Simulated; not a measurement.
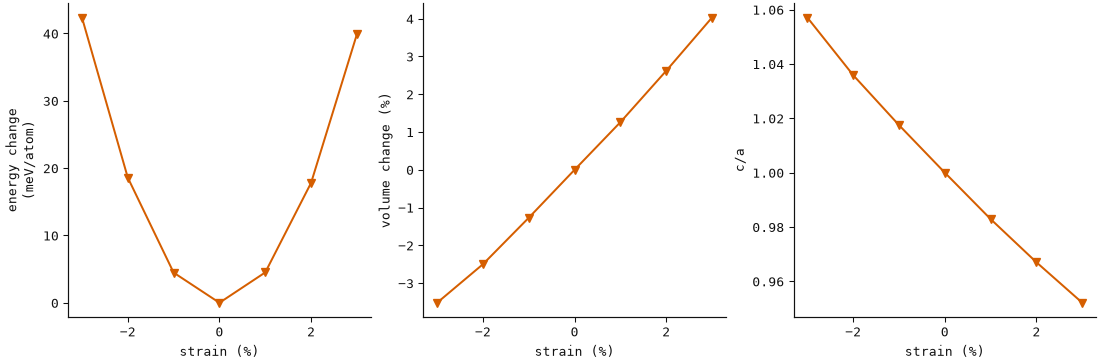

Figure. Energy change, volume change and c/a against strain for ZrOs, space group Pm-3m (No. 221).

The energy rises on both sides of the starting structure, which is therefore the lowest of these points. The energy change is 42.37 meV/atom at strain −3 % and 39.89 meV/atom at 3 %; the lowest computed point is at strain 0 % (0.00 meV/atom), and no other minimum shows. The volume change rises from −3.52 % at strain −3 % to 4.03 % at 3 %. The c/a falls from 1.0571 at strain −3 % to 0.9521 at 3 %. The solid is metallic at every point.

Method: energy, stress and cell of a relaxed crystal along a series of strains, atoms and what the cell freedom names relaxed within the symmetry; plane waves with PAW datasets, Γ-centred k mesh; energies extrapolated to zero smearing. Level: PBEsol, no spin polarisation.

wave cutoff 420 eV; k mesh 16×16×16; occupations Gaussian; smearing width 0.1 eV; strain kind biaxial in the ab plane; cell freedom length and tilt of c free.

Structure:
```
CELL_PARAMETERS angstrom
3.24729 0.00000 0.00000
0.00000 3.24729 0.00000
0.00000 0.00000 3.24729
ATOMIC_POSITIONS crystal
Zr 0.50000 0.50000 0.50000
Os 0.00000 0.00000 0.00000
```

Wall time of the runs with 2 atoms in the input: PBEsol single point, 4.2 s; PBEsol cell relaxation (6 runs), 50 to 64 s each. They ran on one thread of Arm Neoverse V2. Each time covers all that its run computed. The hosts were shared, so the times are rough. The program was a development build.
